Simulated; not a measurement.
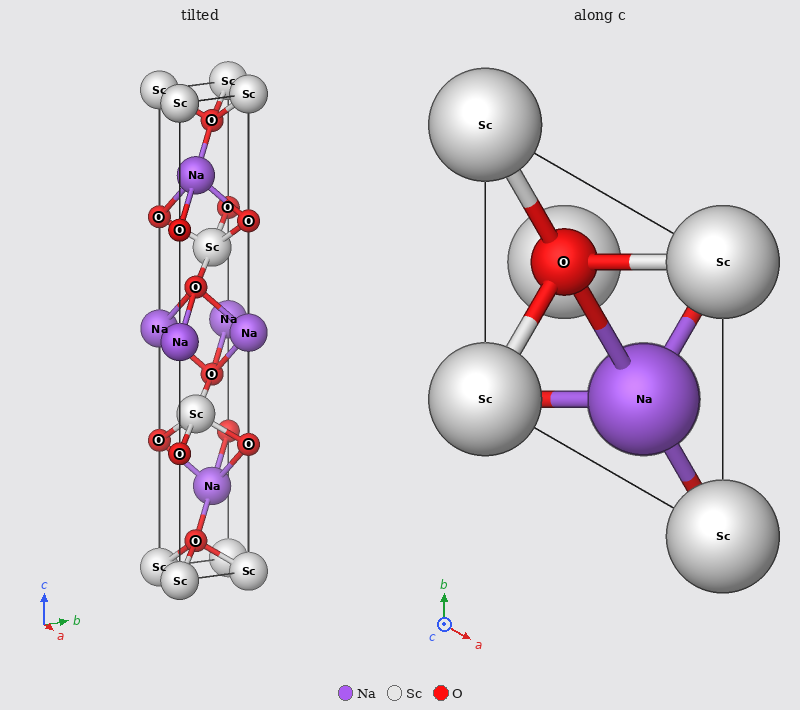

Ball-and-stick representation of a periodic structure, projected slightly off an axis and along the c axis. The wireframe shows the conventional unit cell. Cell: a = 3.18 Å, b = 3.18 Å, c = 16.42 Å, α = 90.00°, β = 90.00°, γ = 120.00°.

Starting structure: a structure as deposited in the Crystallography Open Database. Earlier steps of the study may have refined or changed the cell and positions. It was run through an electronic-structure code as a DFT input.

> What is this?

The solid is NaScO2. The atoms follow space group R-3m (No. 166); the Bravais lattice is rhombohedral (trigonal R). This arrangement goes by the name α-NaFeO₂ type. Cell content: 3 Na, 3 Sc, 6 O, that is 3 formula units. The neighbours of Na are six O in a distorted octahedral arrangement at about 2.5 Å. The Sc atoms are each bonded to six O in a distorted octahedral arrangement at about 2.1 Å. The coordination shell of O holds three Na and three Sc in a distorted octahedral arrangement (about 2.5 Å to Na, 2.1 Å to Sc). With all bonds counted the structure is a three-dimensional framework. Leaving out the bonds to Na, what remains is ScO2 layers parallel to (001).

The calculation used DFT PBE, scalar-relativistic, plane waves, PAW, with wavefunction cutoff 420 eV, k-points about 0.26 Å⁻¹ apart, Gaussian smearing of 0.02 eV, no spin polarisation.

> Is the electronic structure metallic or gapped?

An insulator at this level, with a gap of 4.03 eV, indirect.

> How are the electrons shared out in a Bader analysis?

Na +0.85 e; Sc +1.98 e; O -1.41 e.

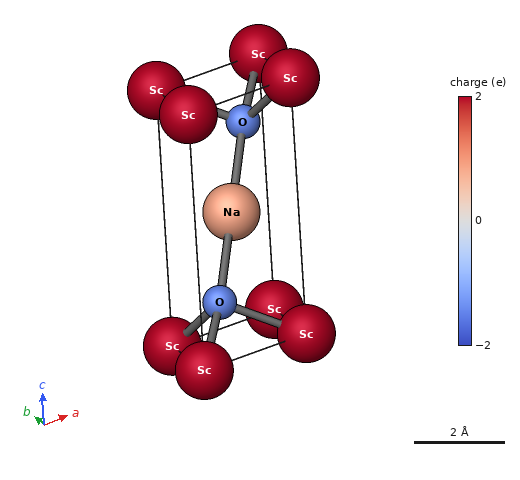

The atoms coloured by those charges. The run's cell of 4 atoms is drawn in a reduced setting, so axes and origin can differ from the first picture.

> Is this an equilibrium geometry for the method given?

Yes. All forces vanish to within 0.01 eV/Å. The pressure is 0.0 GPa, close to zero.

The PBE single point behind this (4 atoms in its input) took 3.2 min on one thread of Intel Xeon at 2.5 GHz (Skylake/Cascade Lake). Command: `dft run input.yaml --threads 1 --pin off --max-ram 2560MiB --backend cpu --events-out ev --progress --plain --runs-dir out`. The host was shared with other jobs. The program was a development build.
